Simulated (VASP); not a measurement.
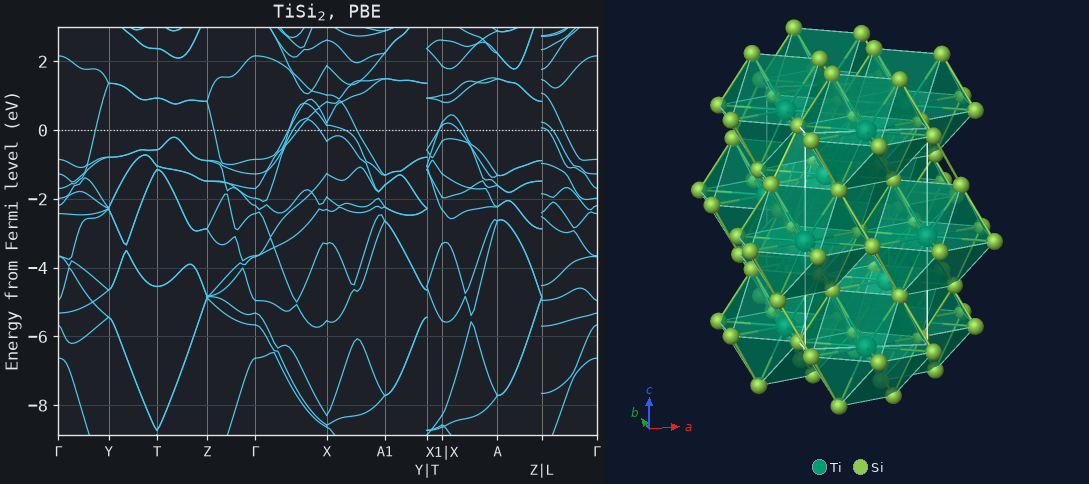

Band structure of TiSi2, space group Fddd (No. 70), 6 atoms in the primitive cell (a = 5.93 Å, b = 4.89 Å, c = 4.76 Å, α = 75.79°, β = 53.07°, γ = 51.14°), beside the structure. Computed with VASP 6.6.1: PBE, VASP PAW PBE potentials, release 64 (Ti_sv_GW, Si_GW), no spin polarisation, no spin-orbit coupling, 5×5×5 k mesh, 600 eV cutoff, Fermi-Dirac smearing of 0.05 eV. Energies are counted from the Fermi level.

A metal: 4 bands cross the Fermi level along this path. Bands cross the Fermi level on Γ–Y, Z–Γ, Γ–X, X–A1, T–X1, X–A and L–Γ, and not on Y–T, T–Z, A1–Y and A–Z. At X the nearest levels lie 0.33 eV below and 0.13 eV above the Fermi level.

The k mesh is thin for a metal, so its Fermi level is uncertain by some hundredths of an eV. The cell is a database's computed one. In reduced coordinates of the cell that was run, Y is (0.5, 0, 0.5), T is (1, 0.5, 0.5), Z is (0.5, 0.5, 0), X is (0, 0.413, 0.413), A1 is (0.5, 0.244, 0.744), X1 is (1, 0.587, 0.587), A is (0.5, 0.756, 0.256) and L is (0.5, 0.5, 0.5).

Cost: the PBE band structure behind this (6 atoms in its input) took 21 min of wall time on one MPI rank of AMD EPYC 7R13 (Zen 3). Command: `mpirun -np 1 vasp_std > vasp.out`. The host was shared with other jobs, which can slow a run.
